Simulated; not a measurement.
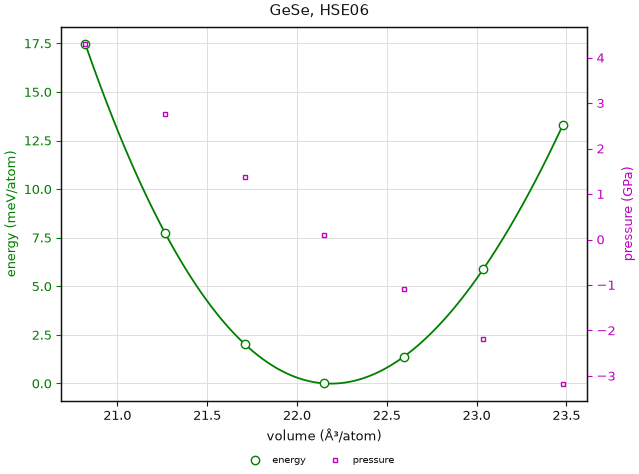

Plotted: energy and pressure against volume for GeSe, space group Fm-3m (No. 225).

Cell as given: a = 3.972 Å, b = 3.972 Å, c = 3.972 Å, α = 60.00°, β = 60.00°, γ = 60.00°; 2 atoms.

Calculation: plane-wave DFT, no spin polarisation; energies at scaled volumes of the given cell, shape and fractions fixed, counted from the fit's minimum, third-order Birch-Murnaghan fit. Level: HSE06.

k mesh 6×6×6; occupations Fermi–Dirac; smearing width 0.05 eV; potentials built-in PAW; wave cutoff 420 eV; density cutoff 1680 eV.

The numbers behind the figure:

```tsv
volume (Å³/atom)	energy (meV/atom)	pressure (GPa)
20.82	17.46	4.30
21.27	7.74	2.75
21.71	2.05	1.37
22.15	0.02	0.10
22.59	1.37	-1.08
23.04	5.89	-2.18
23.48	13.31	-3.17
```

Timing: the HSE06 equation of state behind this (2 atoms in its input) took 2 min of wall time on 2 threads of AMD EPYC 7R13 (Zen 3). The host was shared, and the program was a development build.
